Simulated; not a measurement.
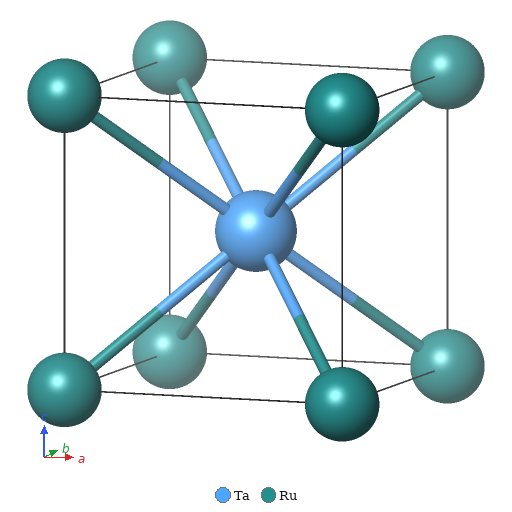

System: TaRu, space group Pm-3m (No. 221). The picture shows the cell.

The given structure:
```yaml
crystal:
  lattice:
    - [3.13981, 0.00000, 0.00000]
    - [0.00000, 3.13981, 0.00000]
    - [0.00000, 0.00000, 3.13981]
  atoms:
    - { symbol: Ta, position: [0.50000, 0.50000, 0.50000] }
    - { symbol: Ru, position: [0.00000, 0.00000, 0.00000] }
```

How it was computed, with an electronic-structure code: all atoms of one element of a crystal moved along a line, all else fixed, by plane-wave density functional theory with PAW datasets, free energies less that of the undisturbed cell, pressure positive in compression; scalar-relativistic. Level: PBEsol, no spin polarisation.

```csv
setting,value
wave cutoff,420 eV
k mesh,20×20×20
occupations,Gaussian
smearing width,0.15 eV
k shift,"(0, 0, 0) (mesh steps)"
start,relaxed
moved element,Ru
direction,"(-0.5774, -0.5774, -0.5774) (Cartesian unit vector)"
```

Predict the energy change, force along the direction (sum over moved atoms) and pressure against displacement. The displacement takes the values −0.500, −0.250, 0.000, 0.375 Å.

The energy rises on both sides of the starting structure, which is therefore a minimum along this path. The energy change is 0.9911 eV/cell at displacement −0.500 Å and 0.4716 eV/cell at 0.375 Å; the lowest computed point is at displacement 0.000 Å (0.0000 eV/cell), and no other minimum shows. The force along the direction (sum over moved atoms) falls from 5.27 eV/Å at displacement −0.500 Å to −3.14 eV/Å at 0.375 Å, and changes sign near 0.00 Å. The pressure goes from 23.9 GPa at displacement −0.500 Å to 12.4 GPa at 0.375 Å, not monotonically, with a low of 0.1 GPa at 0.000 Å.

| displacement (Å) | energy change (eV/cell) | force along the direction (sum over moved atoms) (eV/Å) | pressure (GPa) |
| --- | --- | --- | --- |
| −0.500 | 0.9911 | 5.27 | 23.9 |
| −0.250 | 0.1783 | 1.64 | 5.1 |
| 0.000 | 0.0000 | 0.00 | 0.1 |
| 0.375 | 0.4716 | −3.14 | 12.4 |

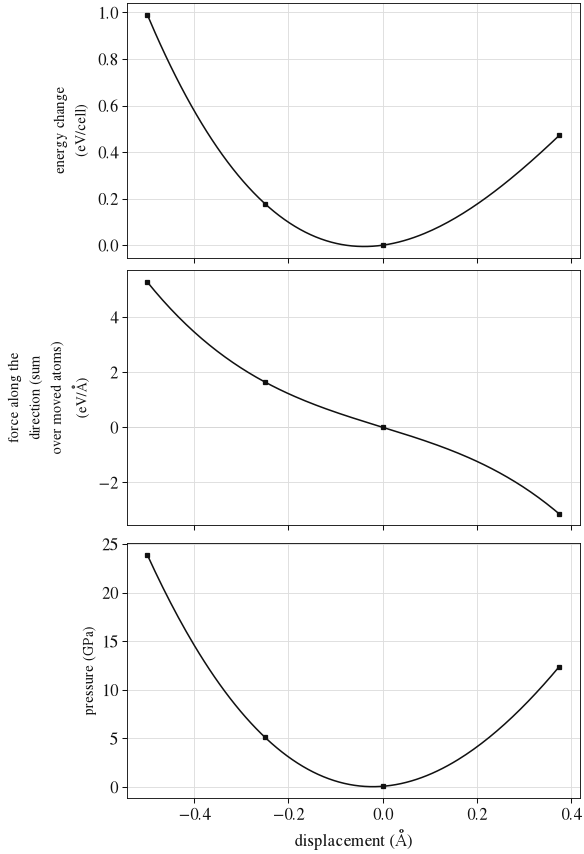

Run times: 4 of the runs behind this (PBEsol single point; inputs of 2 atoms) took 6.8 to 63 s of wall time each, on one thread of Intel Xeon Platinum 8488C (Sapphire Rapids), where recorded. Some hosts were shared, so the times are rough. The program was a development build.
